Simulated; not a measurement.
Here is a crystal structure:

```
CELL_PARAMETERS angstrom
3.54392 0.00000 0.00000
0.00000 3.54392 0.00000
0.00000 0.00000 3.54392
ATOMIC_POSITIONS crystal
Fe 0.00000 0.00000 0.00000
Co 0.50000 0.50000 0.00000
Co 0.50000 0.00000 0.50000
Co 0.00000 0.50000 0.50000
```

Question: Give a crystallographic description of this input.

Answer: The material is FeCo3. Space group Pm-3m (No. 221), lattice primitive cubic. The structure type is Cu₃Au (L1₂) type. The cell has 4 atoms, namely 1 Fe, 3 Co. Fe is linked to twelve Co in a cuboctahedral arrangement at 2.51 Å. Co is coordinated by eight Co and four Fe in a cuboctahedral arrangement (2.51 Å to Co, 2.51 Å to Fe). The bonds build a three-dimensional framework.

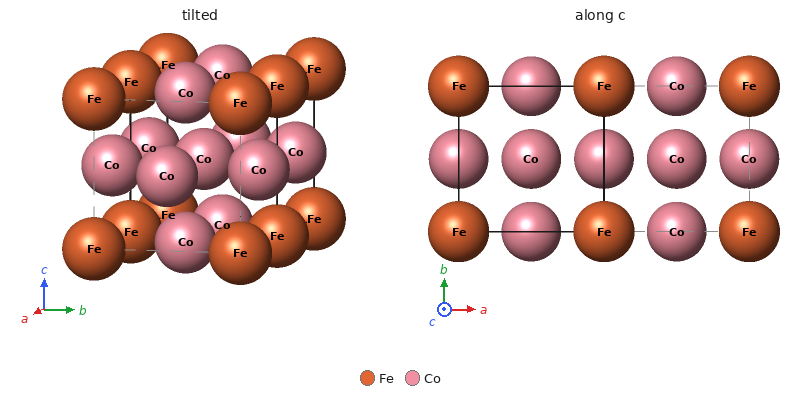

The crystal in a spheres-only representation, seen slightly off an axis and along the c axis. The structure is repeated 2×1×1 times; solid lines mark one conventional unit cell. Colours: iron orange, cobalt pink.

The cell started as a structure listed in the Materials Project. Atoms and cell were optimised with DFT PBE, scalar-relativistic, plane waves, PAW.

A run of the PBE cell relaxation behind this (4 atoms in its input) took 4.5 min of wall time on one thread of Arm Neoverse N1, with a peak memory of 0.63 GiB. The command was `dft run input.yaml --threads 1 --pin off --max-ram 2560MiB --backend cpu --events-out ev --progress --plain --runs-dir out`. The host was shared with other jobs. The program was a development build.
